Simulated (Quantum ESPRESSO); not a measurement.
# Band-structure run of EuS (part 1 of 2)

System: EuS (2 atoms in the cell).
Method: Kohn-Sham DFT of a periodic cell, PBEsol, SSSP 1.3 efficiency PBE, spin-polarised (Quantum ESPRESSO 7.5).

The structure derives from an entry of the Crystallography Open Database.

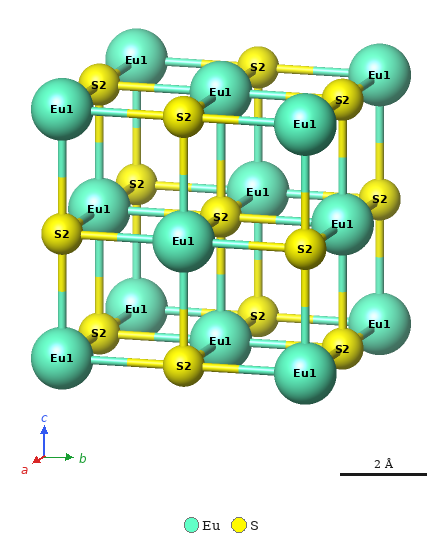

Fig. 1: The input geometry (ball-and-stick view of the cell 4 times as large as that of the calculation, set on its symmetry axes, seen slightly off an axis; atoms are numbered from 1 in the order of the input). An atom can appear more than once, as a periodic image.

**Input**
```
&CONTROL
  calculation = 'scf'
  prefix = 'pwscf'
  outdir = './tmp'
  pseudo_dir = './pseudo'
  tprnfor = .true.
  tstress = .true.
  disk_io = 'low'
/
&SYSTEM
  ibrav = 0
  nat = 2
  ntyp = 2
  ecutwfc = 55
  ecutrho = 440
  nbnd = 21
  input_dft = 'pbesol'
  occupations = 'smearing'
  smearing = 'fd'
  degauss = 0.00367493
  nspin = 2
  starting_magnetization(1) = 0.4118
  starting_magnetization(2) = 0
/
&ELECTRONS
  conv_thr = 4d-10
  electron_maxstep = 120
  mixing_beta = 0.3
/
ATOMIC_SPECIES
Eu   151.9640 Eu.paw.z_17.atompaw.wentzcovitch.v1.2.upf
S     32.0600 s_pbe_v1.4.uspp.F.UPF
CELL_PARAMETERS angstrom
   0.0000000000    2.9785000000    2.9785000000
   2.9785000000    0.0000000000    2.9785000000
   2.9785000000    2.9785000000    0.0000000000
ATOMIC_POSITIONS crystal
Eu     0.0000000000    0.0000000000    0.0000000000
S      0.5000000000    0.5000000000    0.5000000000
K_POINTS automatic
8 8 8 0 0 0
```

**File bands.in**
```
&CONTROL
  calculation = 'bands'
  prefix = 'pwscf'
  outdir = './tmp'
  pseudo_dir = './pseudo'
  disk_io = 'low'
  verbosity = 'high'
/
&SYSTEM
  ibrav = 0
  nat = 2
  ntyp = 2
  ecutwfc = 55
  ecutrho = 440
  nbnd = 21
  input_dft = 'pbesol'
  occupations = 'smearing'
  smearing = 'fd'
  degauss = 0.00367493
  nspin = 2
  starting_magnetization(1) = 0.4118
  starting_magnetization(2) = 0
/
&ELECTRONS
  conv_thr = 1d-08
  electron_maxstep = 120
  mixing_beta = 0.3
  diago_full_acc = .true.
  startingwfc = 'random'
/
ATOMIC_SPECIES
Eu   151.9640 Eu.paw.z_17.atompaw.wentzcovitch.v1.2.upf
S     32.0600 s_pbe_v1.4.uspp.F.UPF
CELL_PARAMETERS angstrom
   0.0000000000    2.9785000000    2.9785000000
   2.9785000000    0.0000000000    2.9785000000
   2.9785000000    2.9785000000    0.0000000000
ATOMIC_POSITIONS crystal
Eu     0.0000000000    0.0000000000    0.0000000000
S      0.5000000000    0.5000000000    0.5000000000
K_POINTS crystal
60
 0.0000000000  0.0000000000  0.0000000000 1
 0.0625000000  0.0000000000  0.0625000000 1
 0.1250000000  0.0000000000  0.1250000000 1
 0.1875000000  0.0000000000  0.1875000000 1
 0.2500000000  0.0000000000  0.2500000000 1
 0.3125000000  0.0000000000  0.3125000000 1
 0.3750000000  0.0000000000  0.3750000000 1
 0.4375000000  0.0000000000  0.4375000000 1
 0.5000000000  0.0000000000  0.5000000000 1
 0.5000000000  0.0625000000  0.5625000000 1
 0.5000000000  0.1250000000  0.6250000000 1
 0.5000000000  0.1875000000  0.6875000000 1
 0.5000000000  0.2500000000  0.7500000000 1
 0.4375000000  0.3125000000  0.7500000000 1
 0.3750000000  0.3750000000  0.7500000000 1
 0.3375000000  0.3375000000  0.6750000000 1
 0.3000000000  0.3000000000  0.6000000000 1
 0.2625000000  0.2625000000  0.5250000000 1
 0.2250000000  0.2250000000  0.4500000000 1
 0.1875000000  0.1875000000  0.3750000000 1
 0.1500000000  0.1500000000  0.3000000000 1
 0.1125000000  0.1125000000  0.2250000000 1
 0.0750000000  0.0750000000  0.1500000000 1
 0.0375000000  0.0375000000  0.0750000000 1
 0.0000000000  0.0000000000  0.0000000000 1
 0.0625000000  0.0625000000  0.0625000000 1
 0.1250000000  0.1250000000  0.1250000000 1
 0.1875000000  0.1875000000  0.1875000000 1
 0.2500000000  0.2500000000  0.2500000000 1
 0.3125000000  0.3125000000  0.3125000000 1
 0.3750000000  0.3750000000  0.3750000000 1
 0.4375000000  0.4375000000  0.4375000000 1
 0.5000000000  0.5000000000  0.5000000000 1
 0.5250000000  0.4500000000  0.5250000000 1
 0.5500000000  0.4000000000  0.5500000000 1
 0.5750000000  0.3500000000  0.5750000000 1
 0.6000000000  0.3000000000  0.6000000000 1
 0.6250000000  0.2500000000  0.6250000000 1
 0.5833333333  0.2500000000  0.6666666667 1
 0.5416666667  0.2500000000  0.7083333333 1
 0.5000000000  0.2500000000  0.7500000000 1
 0.5000000000  0.2857142857  0.7142857143 1
 0.5000000000  0.3214285714  0.6785714286 1
 0.5000000000  0.3571428571  0.6428571429 1
 0.5000000000  0.3928571429  0.6071428571 1
 0.5000000000  0.4285714286  0.5714285714 1
 0.5000000000  0.4642857143  0.5357142857 1
 0.5000000000  0.5000000000  0.5000000000 1
 0.4821428571  0.4821428571  0.5357142857 1
 0.4642857143  0.4642857143  0.5714285714 1
 0.4464285714  0.4464285714  0.6071428571 1
 0.4285714286  0.4285714286  0.6428571429 1
 0.4107142857  0.4107142857  0.6785714286 1
 0.3928571429  0.3928571429  0.7142857143 1
 0.3750000000  0.3750000000  0.7500000000 1
 0.6250000000  0.2500000000  0.6250000000 1
 0.5937500000  0.1875000000  0.5937500000 1
 0.5625000000  0.1250000000  0.5625000000 1
 0.5312500000  0.0625000000  0.5312500000 1
 0.5000000000  0.0000000000  0.5000000000 1
```

Run on 2 threads of Intel Xeon @ 2.90GHz (Ice Lake), 192 GiB of memory available, shared host.

Run as:
```bash
OMP_NUM_THREADS=1 mpirun -n 2 pw.x -nk 2 -in pw.in > pw.out
OMP_NUM_THREADS=1 mpirun -n 2 pw.x -nk 2 -in bands.in > bands.out
```

**The program's output**
```
This program is part of the open-source Quantum ESPRESSO suite
     for quantum simulation of materials; please cite
         "P. Giannozzi et al., J. Phys.:Condens. Matter 21 395502 (2009);
         "P. Giannozzi et al., J. Phys.:Condens. Matter 29 465901 (2017);
         "P. Giannozzi et al., J. Chem. Phys. 152 154105 (2020);
          URL
     in publications or presentations arising from this work. More details at

     file Eu.paw.z_17.atompaw.wentzcovitch.v1.2.upf: wavefunction(s)  6S 0P 5D 0D 4F 0F renormalized

     IMPORTANT: XC functional enforced from input :
     Exchange-correlation= PBESOL
                           (   1   4  10   8   0   0   0)
     Any further DFT definition will be discarded
     Please, verify this is what you really want

     Message from routine setup:
     using ibrav=0 with symmetry is DISCOURAGED, use correct ibrav instead

     K-points division:     npool     =       2
     Subspace diagonalization in iterative solution of the eigenvalue problem:
     a serial algorithm will be used

     G-vector sticks info
     --------------------
     sticks:   dense  smooth     PW     G-vecs:    dense   smooth      PW
     Sum        1921     955    295                55657    19603    3287

     Using Slab Decomposition

     bravais-lattice index     =            0
     lattice parameter (alat)  =       7.9600  a.u.
     unit-cell volume          =     356.6313 (a.u.)^3
     number of atoms/cell      =            2
     number of atomic types    =            2
     number of electrons       =        23.00
     number of Kohn-Sham states=           21
     kinetic-energy cutoff     =      55.0000  Ry
     charge density cutoff     =     440.0000  Ry
     scf convergence threshold =      4.0E-10
     mixing beta               =       0.3000
     number of iterations used =            8  plain     mixing
     Exchange-correlation= PBESOL
                           (   1   4  10   8   0   0   0)

     celldm(1)=   7.959971  celldm(2)=   0.000000  celldm(3)=   0.000000
     celldm(4)=   0.000000  celldm(5)=   0.000000  celldm(6)=   0.000000

     crystal axes: (cart. coord. in units of alat)
               a(1) = (   0.000000   0.707107   0.707107 )
               a(2) = (   0.707107   0.000000   0.707107 )
               a(3) = (   0.707107   0.707107   0.000000 )

     reciprocal axes: (cart. coord. in units 2 pi/alat)
               b(1) = ( -0.707107  0.707107  0.707107 )
               b(2) = (  0.707107 -0.707107  0.707107 )
               b(3) = (  0.707107  0.707107 -0.707107 )

     PseudoPot. # 1 for Eu read from file:
     Eu.paw.z_17.atompaw.wentzcovitch.v1.2.upf
     Pseudo is Projector augmented-wave + core cor, Zval = 17.0
     Generated using ATOMPAW code
     Shape of augmentation charge: BESSEL
     Using radial grid of 1109 points,  8 beta functions with:
                l(1) =   0
                l(2) =   0
                l(3) =   1
                l(4) =   1
                l(5) =   2
                l(6) =   2
                l(7) =   3
                l(8) =   3
     Q(r) pseudized with 0 coefficients

     PseudoPot. # 2 for S  read from file:
     s_pbe_v1.4.uspp.F.UPF
     Pseudo is Ultrasoft + core correction, Zval =  6.0
     Generated by new atomic code, or converted to UPF format
     Using radial grid of  907 points,  6 beta functions with:
                l(1) =   0
                l(2) =   0
                l(3) =   1
                l(4) =   1
                l(5) =   2
                l(6) =   2
     Q(r) pseudized with  8 coefficients,  rinner =    1.300   1.300   1.300
                                                       1.300   1.300

     atomic species   valence    mass     pseudopotential
     Eu               17.00   151.96400     Eu( 1.00)
     S                 6.00    32.06000     S ( 1.00)

     Starting magnetic structure
     atomic species   magnetization
     Eu              0.412
     S               0.000

     48 Sym. Ops., with inversion, found

   Cartesian axes

     site n.     atom                  positions (alat units)
         1        Eu     tau(   1) = (   0.0000000   0.0000000   0.0000000  )
         2        S      tau(   2) = (   0.7071068   0.7071068   0.7071068  )

     number of k points=    29  Fermi-Dirac smearing, width (Ry)=  0.0037
                       cart. coord. in units 2pi/alat
        k(    1) = (   0.0000000   0.0000000   0.0000000), wk =   0.0019531
        k(    2) = (   0.0883883   0.0883883  -0.0883883), wk =   0.0156250
        k(    3) = (   0.1767767   0.1767767  -0.1767767), wk =   0.0156250
        k(    4) = (   0.2651650   0.2651650  -0.2651650), wk =   0.0156250
        k(    5) = (  -0.3535534  -0.3535534   0.3535534), wk =   0.0078125
        k(    6) = (   0.1767767   0.0000000   0.0000000), wk =   0.0117188
        k(    7) = (   0.2651650   0.0883883  -0.0883883), wk =   0.0468750
        k(    8) = (   0.3535534   0.1767767  -0.1767767), wk =   0.0468750
        k(    9) = (  -0.2651650  -0.4419417   0.4419417), wk =   0.0468750
        k(   10) = (  -0.1767767  -0.3535534   0.3535534), wk =   0.0468750
        k(   11) = (  -0.0883883  -0.2651650   0.2651650), wk =   0.0468750
        k(   12) = (   0.0000000  -0.1767767   0.1767767), wk =   0.0234375
        k(   13) = (   0.3535534   0.0000000   0.0000000), wk =   0.0117188
        k(   14) = (   0.4419417   0.0883883  -0.0883883), wk =   0.0468750
        k(   15) = (  -0.1767767  -0.5303301   0.5303301), wk =   0.0468750
        k(   16) = (  -0.0883883  -0.4419417   0.4419417), wk =   0.0468750
        k(   17) = (   0.0000000  -0.3535534   0.3535534), wk =   0.0234375
        k(   18) = (   0.5303301  -0.0000000   0.0000000), wk =   0.0117188
        k(   19) = (  -0.0883883  -0.6187184   0.6187184), wk =   0.0468750
        k(   20) = (   0.0000000  -0.5303301   0.5303301), wk =   0.0234375
        k(   21) = (  -0.7071068   0.0000000   0.0000000), wk =   0.0058594
        k(   22) = (   0.3535534   0.1767767   0.0000000), wk =   0.0468750
        k(   23) = (  -0.2651650  -0.4419417   0.6187184), wk =   0.0937500
        k(   24) = (  -0.1767767  -0.3535534   0.5303301), wk =   0.0468750
        k(   25) = (  -0.1767767  -0.5303301   0.7071068), wk =   0.0468750
        k(   26) = (  -0.0883883  -0.4419417   0.6187184), wk =   0.0937500
        k(   27) = (   0.0000000  -0.3535534   0.5303301), wk =   0.0468750
        k(   28) = (  -0.7071068   0.1767767  -0.0000000), wk =   0.0234375
        k(   29) = (  -0.7071068   0.3535534   0.0000000), wk =   0.0117188

     Dense  grid:    55657 G-vectors     FFT dimensions: (  54,  54,  54)

     Smooth grid:    19603 G-vectors     FFT dimensions: (  40,  40,  40)

     Generating pointlists ...
     new r_m :   0.2917 (alat units)  2.3218 (a.u.) for type    1
     new r_m :   0.2917 (alat units)  2.3218 (a.u.) for type    2

     Initial potential from superposition of free atoms

     starting charge      22.9952, renormalised to      23.0000
     Starting wfcs are   36 randomized atomic wfcs
     Checking if some PAW data can be deallocated...

     Self-consistent Calculation

     iteration #  1     ecut=    55.00 Ry     beta= 0.30
     Davidson diagonalization with overlap
     ethr =  1.00E-02,  avg # of iterations =  2.9

     total energy              =    -659.19728260 Ry
     estimated scf accuracy    <       0.54458434 Ry

     total magnetization       =     7.00 Bohr mag/cell
     absolute magnetization    =     7.22 Bohr mag/cell

     iteration #  2     ecut=    55.00 Ry     beta= 0.30
     Davidson diagonalization with overlap
     ethr =  2.37E-03,  avg # of iterations =  2.1

     total energy              =    -659.32658523 Ry
     estimated scf accuracy    <       0.08618486 Ry

     total magnetization       =     6.95 Bohr mag/cell
     absolute magnetization    =     7.13 Bohr mag/cell

     iteration #  3     ecut=    55.00 Ry     beta= 0.30
     Davidson diagonalization with overlap
     ethr =  3.75E-04,  avg # of iterations =  2.8

     total energy              =    -659.37494941 Ry
     estimated scf accuracy    <       0.06293691 Ry

     total magnetization       =     7.00 Bohr mag/cell
     absolute magnetization    =     7.22 Bohr mag/cell

     iteration #  4     ecut=    55.00 Ry     beta= 0.30
     Davidson diagonalization with overlap
     ethr =  2.74E-04,  avg # of iterations =  2.3

     total energy              =    -659.37473388 Ry
     estimated scf accuracy    <       0.02651404 Ry

     total magnetization       =     6.88 Bohr mag/cell
     absolute magnetization    =     7.03 Bohr mag/cell

     iteration #  5     ecut=    55.00 Ry     beta= 0.30
     Davidson diagonalization with overlap
     ethr =  1.15E-04,  avg # of iterations =  2.2

     total energy              =    -659.38305810 Ry
     estimated scf accuracy    <       0.02980858 Ry

     total magnetization       =     7.00 Bohr mag/cell
     absolute magnetization    =     7.18 Bohr mag/cell

     iteration #  6     ecut=    55.00 Ry     beta= 0.30
     Davidson diagonalization with overlap
     ethr =  1.15E-04,  avg # of iterations =  1.8

     total energy              =    -659.38907524 Ry
     estimated scf accuracy    <       0.00028982 Ry

     total magnetization       =     6.96 Bohr mag/cell
     absolute magnetization    =     7.10 Bohr mag/cell

     iteration #  7     ecut=    55.00 Ry     beta= 0.30
     Davidson diagonalization with overlap
     c_bands:  1 eigenvalues not converged
     ethr =  1.26E-06,  avg # of iterations =  8.0

     total energy              =    -659.38896314 Ry
     estimated scf accuracy    <       0.00035072 Ry

     total magnetization       =     6.96 Bohr mag/cell
     absolute magnetization    =     7.10 Bohr mag/cell

     iteration #  8     ecut=    55.00 Ry     beta= 0.30
     Davidson diagonalization with overlap
     ethr =  1.26E-06,  avg # of iterations =  2.7

     total energy              =    -659.38908540 Ry
     estimated scf accuracy    <       0.00043389 Ry

     total magnetization       =     6.97 Bohr mag/cell
     absolute magnetization    =     7.12 Bohr mag/cell

     iteration #  9     ecut=    55.00 Ry     beta= 0.30
     Davidson diagonalization with overlap
     ethr =  1.26E-06,  avg # of iterations =  1.2

     total energy              =    -659.38911746 Ry
     estimated scf accuracy    <       0.00002734 Ry

     total magnetization       =     6.97 Bohr mag/cell
     absolute magnetization    =     7.11 Bohr mag/cell

     iteration # 10     ecut=    55.00 Ry     beta= 0.30
     Davidson diagonalization with overlap
     ethr =  1.19E-07,  avg # of iterations =  2.0

     total energy              =    -659.38912372 Ry
     estimated scf accuracy    <       0.00000038 Ry

     total magnetization       =     6.96 Bohr mag/cell
     absolute magnetization    =     7.10 Bohr mag/cell

     iteration # 11     ecut=    55.00 Ry     beta= 0.30
     Davidson diagonalization with overlap
     ethr =  1.67E-09,  avg # of iterations =  5.6

     total energy              =    -659.38912361 Ry
     estimated scf accuracy    <       0.00000453 Ry

     total magnetization       =     6.96 Bohr mag/cell
     absolute magnetization    =     7.10 Bohr mag/cell

     iteration # 12     ecut=    55.00 Ry     beta= 0.30
     Davidson diagonalization with overlap
     ethr =  1.67E-09,  avg # of iterations =  2.3

     total energy              =    -659.38912363 Ry
     estimated scf accuracy    <       0.00000070 Ry

     total magnetization       =     6.96 Bohr mag/cell
     absolute magnetization    =     7.10 Bohr mag/cell

     iteration # 13     ecut=    55.00 Ry     beta= 0.30
     Davidson diagonalization with overlap
     ethr =  1.67E-09,  avg # of iterations =  2.0

     total energy              =    -659.38912384 Ry
     estimated scf accuracy    <       0.00000004 Ry

     total magnetization       =     6.97 Bohr mag/cell
     absolute magnetization    =     7.10 Bohr mag/cell

     iteration # 14     ecut=    55.00 Ry     beta= 0.30
     Davidson diagonalization with overlap
     ethr =  1.55E-10,  avg # of iterations =  2.1

     total energy              =    -659.38912381 Ry
     estimated scf accuracy    <       0.00000009 Ry

     total magnetization       =     6.97 Bohr mag/cell
     absolute magnetization    =     7.10 Bohr mag/cell

     iteration # 15     ecut=    55.00 Ry     beta= 0.30
     Davidson diagonalization with overlap
     ethr =  1.55E-10,  avg # of iterations =  1.5

     total energy              =    -659.38912382 Ry
     estimated scf accuracy    <          3.3E-09 Ry

     total magnetization       =     6.97 Bohr mag/cell
     absolute magnetization    =     7.10 Bohr mag/cell

     iteration # 16     ecut=    55.00 Ry     beta= 0.30
     Davidson diagonalization with overlap
     ethr =  1.44E-11,  avg # of iterations =  2.8

     total energy              =    -659.38912382 Ry
     estimated scf accuracy    <          4.1E-10 Ry

     total magnetization       =     6.97 Bohr mag/cell
     absolute magnetization    =     7.10 Bohr mag/cell

     iteration # 17     ecut=    55.00 Ry     beta= 0.30
     Davidson diagonalization with overlap
     ethr =  1.79E-12,  avg # of iterations =  3.2

     Magnetic moment per site  (integrated on atomic sphere of radius R)
     atom   1 (R=0.292)  charge= 14.6012  magn=  6.7097
     atom   2 (R=0.292)  charge=  5.4694  magn= -0.0614

     End of self-consistent calculation

 ------ SPIN UP ------------

          k = 0.0000 0.0000 0.0000 (  2445 PWs)   bands (ev):

   -31.3595 -10.0486 -10.0486 -10.0486  -3.1663   7.5621   7.5621   7.5621
     9.8862  10.0560  10.0560  10.0560  10.3857  10.3857  10.3857  10.9583
    11.2538  11.2538  11.2538  12.1250  12.1250

          k = 0.0884 0.0884-0.0884 (  2475 PWs)   bands (ev):

   -31.3577 -10.0994 -10.0523 -10.0523  -3.0469   6.9876   7.3515   7.3515
     9.8742  10.0221  10.0221  10.0567  10.1881  10.2352  10.2352  11.2879
    11.5558  11.5558  11.8982  12.7111  12.7111

          k = 0.1768 0.1768-0.1768 (  2463 PWs)   bands (ev):
```

Time and hardware: the PBEsol band structure behind this (2 atoms in its input) took 5.8 min of wall time on 2 MPI ranks of Intel Xeon Platinum 8375C (Ice Lake). The machine was shared, so the time is rough.
